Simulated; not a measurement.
Sb₂Au: several calculations on one system

## 1. Vibrations

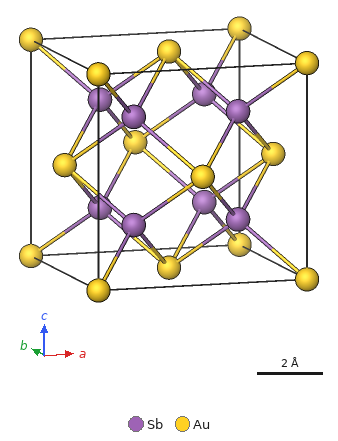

Lattice vibrations of solid Sb$_{2}$Au at 1.02 times its rest volume, space group Fm-3m (No. 225), at the zone centre. The picture is a ball-and-stick view of the conventional cell (4 times the calculation's cell), seen slightly off an axis. Lengths and directions refer to the drawn axes.

Computed with DFT PBEsol, scalar-relativistic, plane waves, PAW. Set-up: plane-wave cutoff 420 eV; k-point mesh 12 × 12 × 12; occupations fermi dirac; smearing width 0.15 eV; no spin polarisation.

The frequencies depend somewhat on the k-mesh and the smearing.

Question: List the optical modes.

Answer: The calculation's cell holds 3 atoms, so there are 6 optical modes, in 2 levels. The optical modes span T₁u + T₂g. No level is unstable.

| level | symmetry | frequency (cm⁻¹) | activity |
| --- | --- | --- | --- |
| 1 | T₁u | 80 | infrared-active |
| 2 | T₂g | 99 | Raman-active |

In this calculation the crystal has no gap, so free carriers would screen its infrared response.

The modes drawn as arrows (one member of each degenerate set):

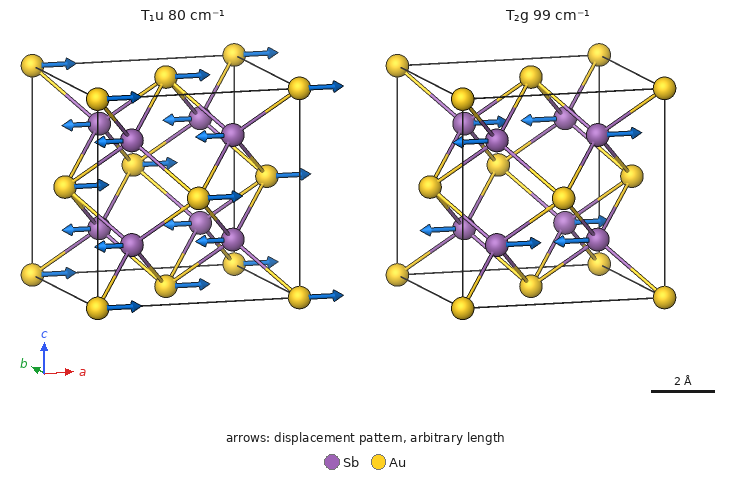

## 2. One mode

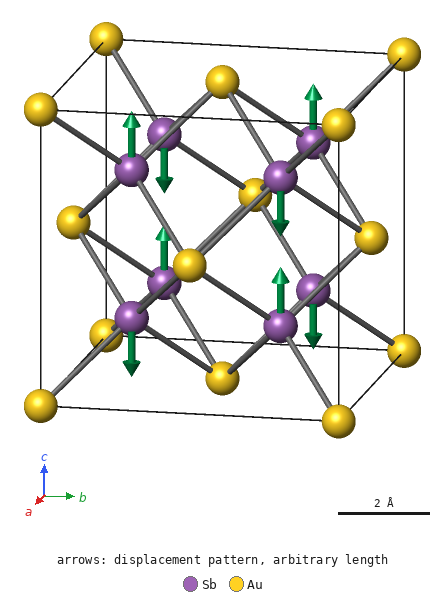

One vibrational mode of crystalline Sb$_{2}$Au at the zone centre. The green arrows give the relative displacements of the atoms. Style: ball-and-stick. Shown: the conventional cell (4 times the calculation's cell), slightly off an axis. Lengths and directions refer to the drawn axes.

The calculation used DFT PBEsol, scalar-relativistic, plane waves, PAW. Settings: plane-wave cutoff 420 eV; k-point mesh 12 × 12 × 12; occupations fermi dirac; smearing width 0.15 eV; no spin polarisation.

The frequencies depend somewhat on the k-mesh and the smearing.

### Describe the mode and give its frequency.

This is the T₂g mode (triply degenerate; one member of the set is drawn) at 104 cm⁻¹, the highest optical level, Raman-active by symmetry. The Au atoms stay at rest; atoms of one kind move against one another, with no net shift of their sublattice.

## 3. Softest mode

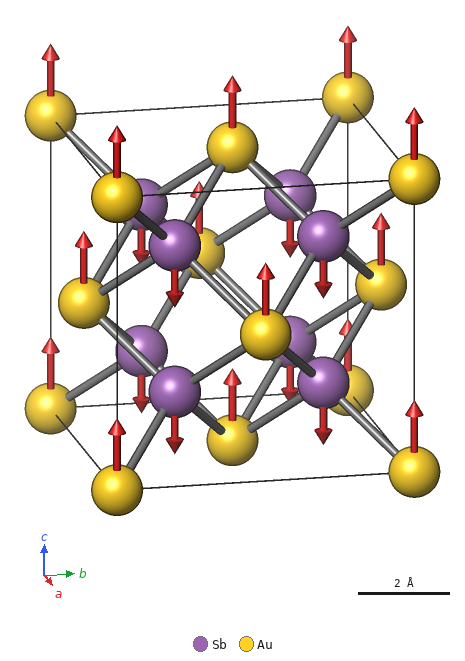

The lowest optical mode of solid Sb2Au at 0.98 times its rest volume, space group Fm-3m (No. 225), at the zone centre. The red arrows are the displacements of the atoms (eigenvector over the root of the mass), of arbitrary overall length and sign. Style: ball-and-stick. Shown: the conventional cell (4 times the calculation's cell), slightly off an axis. Lengths and directions refer to the drawn axes.

These are results of an electronic-structure code, DFT PBEsol, scalar-relativistic, plane waves, PAW, not measurements.

The input:
```yaml
crystal:
  lattice:
    - [0.0, 3.3644786489, 3.3644786489]
    - [3.3644786489, 0.0, 3.3644786489]
    - [3.3644786489, 3.3644786489, 0.0]
  atoms:
    - { symbol: Sb, position: [0.25, 0.25, 0.25] }
    - { symbol: Sb, position: [0.75, 0.75, 0.75] }
    - { symbol: Au, position: [0.0, 0.0, 0.0] }
basis:
  ecutwfc: 420
kpoints:
  mp_grid: { grid: [12, 12, 12] }
hamiltonian:
  xc: pbesol
scf:
  occupations: { method: fermi_dirac, width: 0.15 }
output:
  eigenvalues: true
phonons:
  method: dfpt
  eigenvectors: true
```

Run as
```bash
dft run input.yaml --threads 1 --pin off --max-ram 3072MiB --backend cpu --events-out ev --progress --plain --runs-dir out
```

The frequencies depend somewhat on the k-mesh and the smearing.

### Is the structure stable against all modes at this point?

Yes: this softest mode has a real frequency, and so have all others here. That speaks for this wave vector alone: the rest of the zone isn't judged here. This is the T₁u mode (triply degenerate; one member of the set is drawn) at 91 cm⁻¹, the lowest optical level, infrared-active by symmetry. The Au sublattice moves against the Sb sublattice, along c; the kinetic energy is shared as Au 55 %, Sb 45 %. In this calculation the crystal has no gap, so free carriers would screen its infrared response.

Run times: 3 timed runs behind this (PBEsol phonon) took 1.7 to 2.1 min of wall time each, on one thread of Arm Neoverse V2. The hosts were shared, and the program was a development build.
